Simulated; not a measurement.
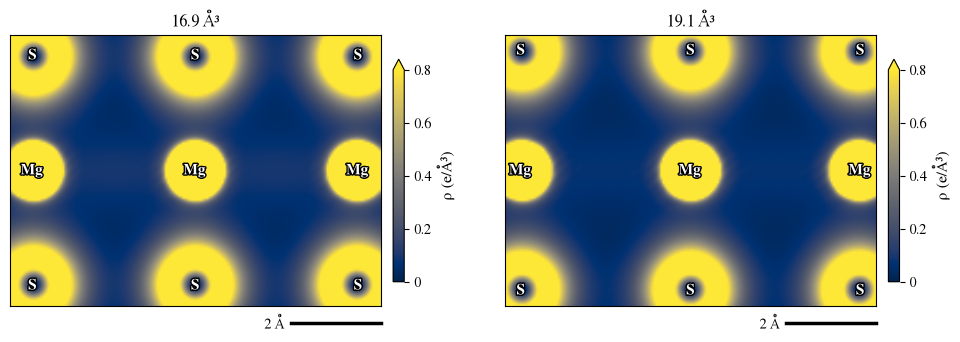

MgS. The valence electron density of cells scaled evenly to different volumes (given per atom above each panel), on the (11̄0) plane of each (indices in the axes of the cell below), at one length scale and on one colour scale.

Theory: DFT PBEsol, scalar-relativistic, plane waves, PAW.

In a PAW calculation such maps are meaningful between the atoms, not at the nuclei.

The largest cell:

```xyz
2
Lattice="0.0000 2.6746 2.6746 2.6746 0.0000 2.6746 2.6746 2.6746 0.0000" Properties=species:S:1:pos:R:3 pbc="T T T"
Mg    0.0000    0.0000    0.0000
S     2.6746    2.6746    2.6746
```

| volume (Å³/atom) | Mg–S contact in the plane (Å) | ρ at its midpoint (e/Å³) | pressure (GPa) | gap on the mesh (eV) | 
| --- | --- | --- | --- | --- |
| 16.87 | 2.565 | 0.287 | 2.5 | 2.79 | 
| 17.39 | 2.591 | ? | ? | ? | 
| 19.13 | 2.675 | 0.242 | −6.1 | 2.53 | 

What values belong in the row with question marks?

Answer. Over the known rows ln ρ falls by 1.55 per Å of Mg–S distance (the line through the two), which gives 0.276 e/Å³ at 2.591 Å; the calculation gives 0.275 e/Å³. For the pressure, a straight line in volume between the neighbouring rows gives 0.5 GPa; the calculation gives 0.0, lower because pressure rises ever faster on compression. For the gap on the mesh, a straight line in volume between the neighbouring rows gives 2.73 eV; the calculation gives 2.73.

Wall-clock times with 2 atoms in the input: PBEsol single point (2 runs), 1.1 to 1.4 s each on one thread of Arm Neoverse V1; PBEsol cell relaxation, 5.2 s on one thread of Intel Xeon Platinum 8259CL (Skylake/Cascade Lake). The times give a sense of scale, and aren't a controlled comparison. The hosts were shared, so the times are rough. The program was a development build.
